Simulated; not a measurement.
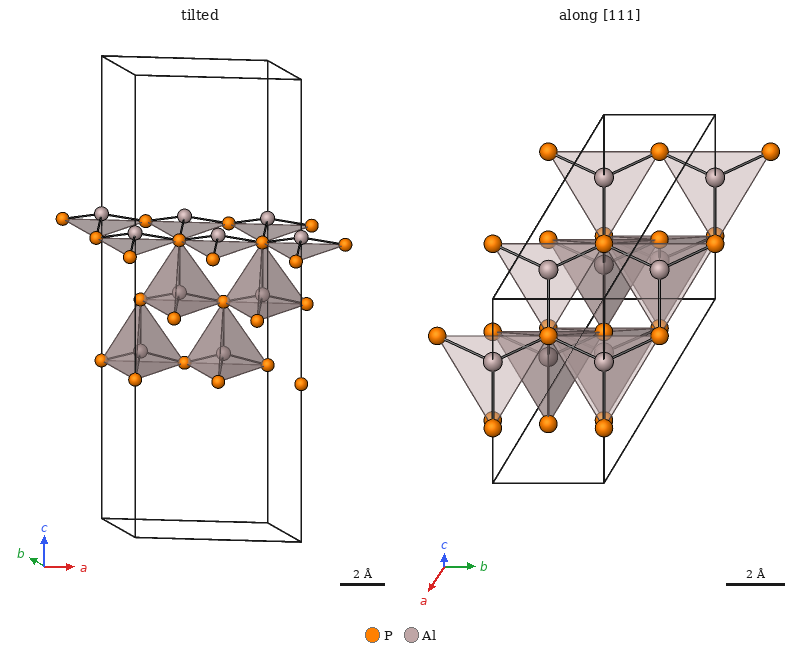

View slightly off an axis and along [111], drawn as a polyhedral model. Thin lines show the simulation cell, with boundary atoms drawn in all their periodic places. Some neighbours outside the box are added. Cell: a = 7.736 Å, b = 3.868 Å, c = 22.106 Å, α = 90.00°, β = 90.00°, γ = 120.00°.

Notes on the structure:

Formula: AlP. The cell comprises 6 formula units: 6 Al, 6 P. The contacts within bonding distance build AlP layers parallel to (001).

The structure was taken from a structure based on an entry of the Crystallography Open Database, from which, or from its relaxed cell, a slab was cut. The atoms were relaxed in a fixed cell with DFT PBEsol, scalar-relativistic, plane waves, PAW, but for four held in place.

The PBEsol relaxation behind this (12 atoms in its input) took 80 s of wall time on 2 threads of Intel Xeon 6975P-C (Granite Rapids), with a peak memory of 0.94 GiB. The host was shared, so the time is rough. The program was a development build.
